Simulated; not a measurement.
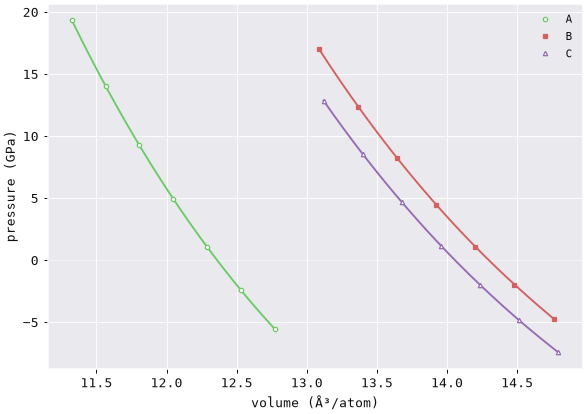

Plotted: pressure against volume, with one curve for each compound, for LaTiO₃, SrHfO₃ and Ti₃AlN (all in space group Pm-3m (No. 221)). The labels are replaced by letters.

Calculation: plane-wave DFT, no spin polarisation; energies at scaled volumes of the given cell, shape and fractions fixed, counted from the fit's minimum, third-order Birch-Murnaghan fit. Level: PBE.

k mesh 7×7×7; occupations Fermi–Dirac; smearing width 0.05 eV; potentials built-in PAW; wave cutoff 420 eV; density cutoff 1680 eV.

**Which letter stands for which compound?**

A: LaTiO3; B: SrHfO3; C: Ti3AlN.

Time and hardware: 3 timed runs behind this (PBE equation of state) took 6.1 to 12 s of wall time each, on 2 threads of various Arm Neoverse and Intel Xeon processors. Shared hosts; development build.
